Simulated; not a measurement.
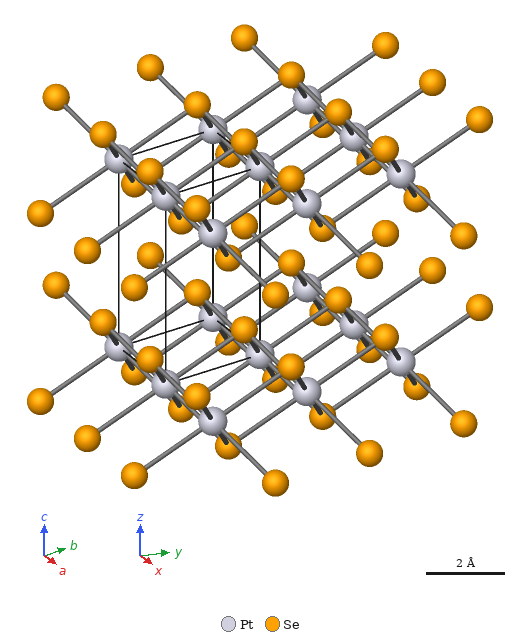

Energy scan for crystalline PtSe2 (P-3m1), in which the cell is strained equally along x and y and separately along z, with the atoms kept at their fractional coordinates. x, y and z are the Cartesian axes of the input. The picture shows the reference cell. The picture is a ball-and-stick view of the cell of the calculation, repeated 2 × 2 × 1 with one cell outlined, seen slightly off an axis.

Computed with DFT PBE, scalar-relativistic, plane waves, PAW. Set-up: plane-wave cutoff 420 eV; k-point mesh 12 × 12 × 10; occupations gaussian; smearing width 0.15 eV; no spin polarisation. Energies (free energies at the smearing named) are counted from the cell as listed in its source, which wasn't relaxed.

The input:
```yaml
crystal:
  lattice:
    - [3.7240006046, 0.0, 0.0]
    - [-1.8620003023, 3.2250791273, 0.0]
    - [0.0, 0.0, 5.062]
  atoms:
    - { symbol: Pt, position: [0.0, 0.0, 0.0] }
    - { symbol: Se, position: [0.3333333333, 0.6666666667, 0.25] }
    - { symbol: Se, position: [0.6666666667, 0.3333333333, 0.75] }
basis:
  ecutwfc: 420
kpoints:
  mp_grid: { grid: [12, 12, 10] }
hamiltonian:
  xc: pbe
scf:
  occupations: { method: gaussian, width: 0.15 }
output:
  forces: true
  stress: true
  eigenvalues: true
  write_density: true
  write_potential: true
  elf: true
  volumetric_format: npy
```

Launched with:
```bash
dft run input.yaml --threads 1 --pin off --max-ram 2560MiB --backend cpu --events-out ev --progress --plain --runs-dir out
```

### What energies does the calculation give on a grid with rows −0.030, −0.015, 0.000, 0.015, 0.030 and columns −0.030, −0.015, 0.000, 0.015, 0.030 (strain along x and y; strain along z)?

Rows: strain along x and y; columns: strain along z; values in meV/atom.

```csv
,−0.030,−0.015,0.000,0.015,0.030
−0.030,164.1,133.2,106.3,83.4,64.2
−0.015,84.0,60.7,41.2,25.3,12.9
0.000,29.6,13.0,0.0,−9.7,−16.3
0.015,−2.1,−12.7,−20.2,−24.5,−26.0
0.030,−13.8,−19.3,−21.8,−21.5,−18.6
```

In pairs of (strain along x and y; strain along z): the lowest computed point lies at (0.015, 0.030) (−26.0 meV/atom), the highest at (−0.030, −0.030) (164.1 meV/atom). It lies on the edge of the grid, so the true minimum may be outside the range scanned. The pressure runs from −3.2 GPa at (0.030, 0.030) to 23.7 GPa at (−0.030, −0.030).

As a map, interpolated between the computed points (dots):

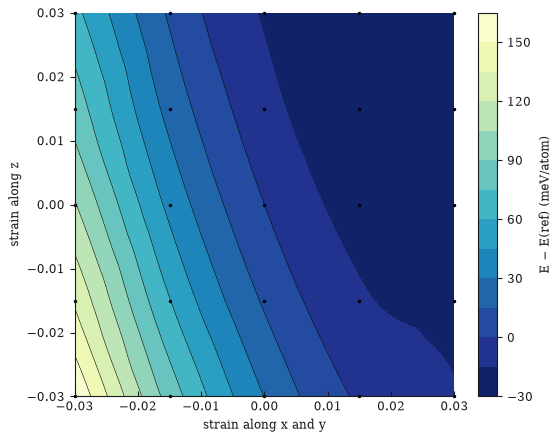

Limits of the set-up: without a dispersion correction the spacing of layers or molecules that only dispersion holds together is unreliable.

Time and hardware: 25 of the runs behind this (PBE single point; inputs of 3 atoms) took 5.3 to 11 s of wall time each (median 7.8 s), on one thread of AMD EPYC 9R45 (Zen 5) or Intel Xeon Platinum 8488C (Sapphire Rapids). The hosts were shared, and the program was a development build.
